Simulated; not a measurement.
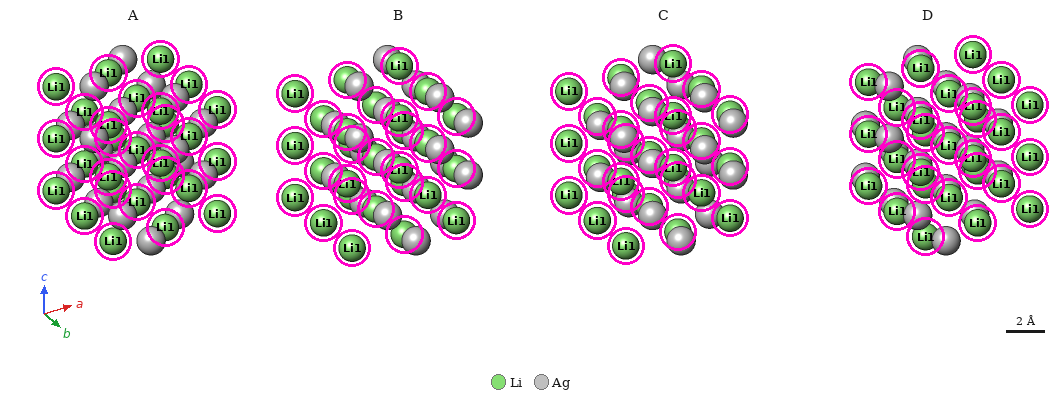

4 geometries from a converged minimum-energy path of a 2-atom cell of LiAg (set up in Pm-3m), shuffled. A spheres-only model of the atoms within 5.8 Å of the middle of the path, seen from a free direction. The moving atom is ringed, with any periodic copies.

Computed with DFT, PBEsol, all-electron LAPW, scalar-relativistic. Settings: plane-wave cutoff 302 eV; k-point mesh 7 × 7 × 7; Fermi-Dirac smearing 0.05 eV; 5 movable images; climbing image.

**One of them is the converged climbing image. Which?**

A. In order along the path, whose images run from 0 to 6: B (image 0, 0.00 eV), C (image 1, +0.31 eV), A (image 3, +1.45 eV), D (image 5, +0.31 eV). The Li atom travels furthest, 3.17 Å from end to end, along +a, on a straight line. At the highest image its nearest neighbour (Ag) is 2.24 Å away, against 2.74 Å at the start.

Time and hardware: the run behind this (2 atoms in its input) took 9.5 min (wall time) on 4 threads of Arm Neoverse V1, with a peak memory of 2.4 GiB. The host was shared, and the program was a development build.
